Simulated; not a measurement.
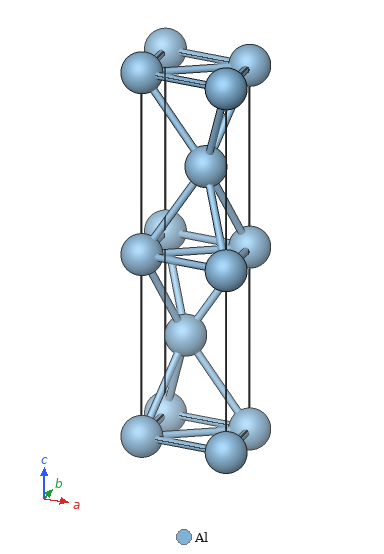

Crystal structure, ball-and-stick style, seen slightly off an axis. The parallelepiped is the conventional unit cell.

Al, space group P6_3/mmc (No. 194), a = 2.82 Å, b = 2.82 Å, c = 9.26 Å, α = 90.00°, β = 90.00°, γ = 120.00°.

Theory: DFT r2SCAN, scalar-relativistic, plane waves, PAW. Numerical settings: a kinetic-energy cutoff of 500 eV, a 12×12×4 sampling of the Brillouin zone, Gaussian smearing of 0.15 eV, no spin polarisation.

Question: What is the band gap, if any?

Answer: No gap: in this calculation bands cross the Fermi level.

Question: Under what pressure is the structure?

Answer: The computed pressure is 0.0 GPa, close to zero. The stress isn't hydrostatic: its largest component is 0.9 GPa in size.

Provenance: a structure listed in the Materials Project. Earlier steps of the study, as a rule a relaxation of our own, may have changed the cell and positions, so they can lie some per cent off the listed ones. An electronic-structure calculation with the program was run on it.

Cost: the r2SCAN single point behind this (4 atoms in its input) took 2.4 s (wall time) on 2 threads of Intel Xeon Platinum 8124M (Skylake/Cascade Lake), with a peak memory of 0.58 GiB. The host was shared, so the time is rough. The program was a development build.
